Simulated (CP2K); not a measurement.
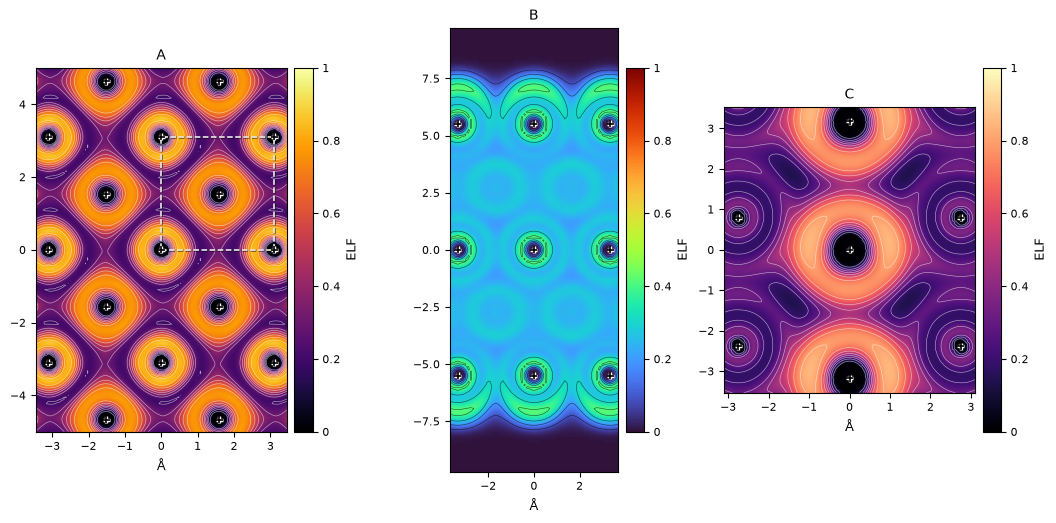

The ELF of 3 systems, each on a plane through atoms (crosses mark nuclei in the plane).

Method: Kohn-Sham DFT of a periodic cell, PBE, GTH-PBE with UZH-TZVP basis (CP2K 2026.2).

System 1: In (slab), the (010) plane of the calculation cell, a cut from vacuum to vacuum. 

```
CELL_PARAMETERS angstrom
3.33548 0.00000 0.00000
-1.66774 2.88861 0.00000
0.00000 0.00000 26.01829
ATOMIC_POSITIONS crystal
In 0.66667 0.33333 0.28826
In 0.33333 0.66667 0.39413
In 0.66667 0.33333 0.50000
In 0.33333 0.66667 0.60587
In 0.66667 0.33333 0.71174
```

System 2: GaSb, the (010) plane of the conventional cell. Space group I-4m2; a cell that goes back to a database of computed crystals (as listed there, or changed since), not necessarily the ambient phase.

```
CELL_PARAMETERS angstrom
-3.60476 1.47257 3.89394
-3.60476 1.47257 -3.89394
-1.20312 -2.94515 0.00000
ATOMIC_POSITIONS crystal
Sb 0.50000 0.50000 0.50000
Sb 0.00000 0.00000 0.00000
Ga 0.00000 0.50000 0.75000
Ga 0.50000 0.00000 0.25000
```

System 3: WC, the (101) plane of the conventional cell. Space group P1; a structure from a database of computed crystals, not necessarily the ambient phase; changed on purpose from its base cell (atoms moved at random by about 0.05 A); not relaxed (largest force 0.7 eV/Å); computed pressure about −3 GPa in this cell.

```cif
data_structure
_symmetry_space_group_name_H-M 'P 1'
_symmetry_Int_Tables_number 1
_cell_length_a 3.1009
_cell_length_b 3.1009
_cell_length_c 3.1009
_cell_angle_alpha 60.000
_cell_angle_beta 60.000
_cell_angle_gamma 60.000
_cell_volume 21.08
loop_
_atom_site_label
_atom_site_type_symbol
_atom_site_fract_x
_atom_site_fract_y
_atom_site_fract_z
_atom_site_occupancy
W1 W 0.01944 0.98258 0.00280 1
C1 C 0.48984 0.51745 0.48678 1
```

Match each panel to its system.

Answer. Panel A is system 3, WC: the plane holds W and C. W–C (2.15 Å): the ELF peaks at about 0.80 in the valence shell of C, 0.7 Å from its nucleus, and is about 0.25 at the midpoint. Panel B is system 1, In: the plane holds In. In–In (3.34 Å): the ELF is about 0.30 at the midpoint (no localised pair shows between them). Panel C is system 2, GaSb: the plane holds Sb and Ga. Ga–Sb (2.87 Å): the ELF is about 0.65 at the midpoint.

Run times: 3 timed runs behind this needed 53 s to 2.7 min of wall time each, on 1 to 2 threads or MPI ranks of Arm Neoverse V2 or Intel Xeon 6975P-C (Granite Rapids). Launch command of the longest: `OMP_NUM_THREADS=1 cp2k.psmp -i wc_scf.inp -o wc_scf.out`. The hosts were shared, so the times are rough.
